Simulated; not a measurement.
Consider Ga.

Space group C2/c.

```xyz
4
Lattice="2.7660 0.0000 0.0000 0.0000 8.0530 0.0000 -0.1174 0.0000 3.3299" Properties=species:S:1:pos:R:3 pbc="T T T"
Ga    1.2949    5.0814    2.4974
Ga   -0.0881    1.0549    2.4974
Ga    1.3536    2.9716    0.8325
Ga   -0.0294    6.9981    0.8325
```

Level of theory: DFT PBE, scalar-relativistic, plane waves, PAW.

### What makes up the frontier states of this crystal?

The calculation finds no gap at the Fermi level. The states at the Fermi level: Ga 4p (75 %) and Ga 4s (25 %) by Löwdin projection on a minimal orbital set.

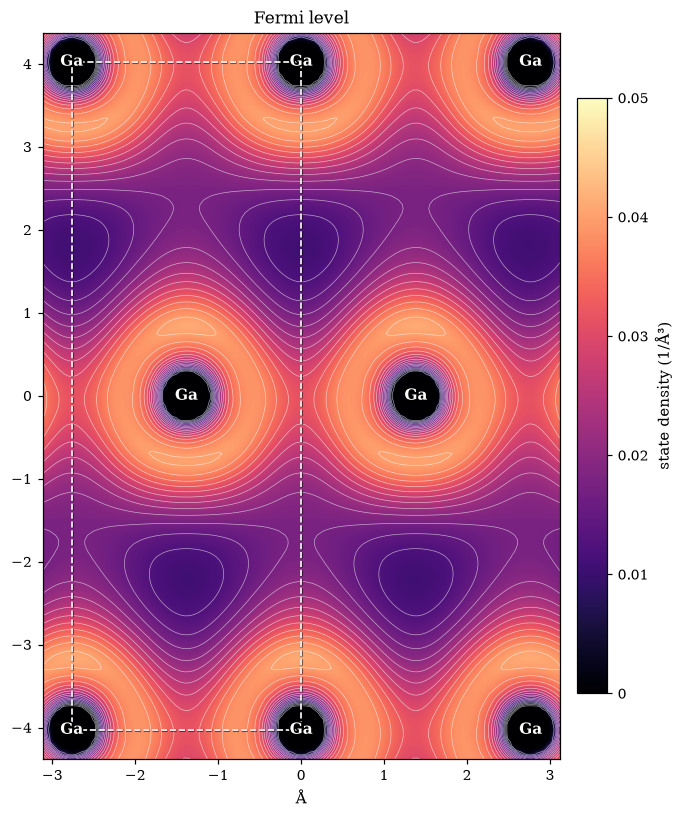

Computed densities of these states (window −0.25 to +0.25 eV about the Fermi level) on the (001) plane of the conventional cell.

The plotted fields are those of the smooth pseudo-waves, so they aren't physical inside the PAW spheres.

Of two timed runs behind this (inputs of 2 atoms), the shorter took 19 s of wall time and the longer 39 s, on one thread of Arm Neoverse V1. The hosts were shared, and the program was a development build.
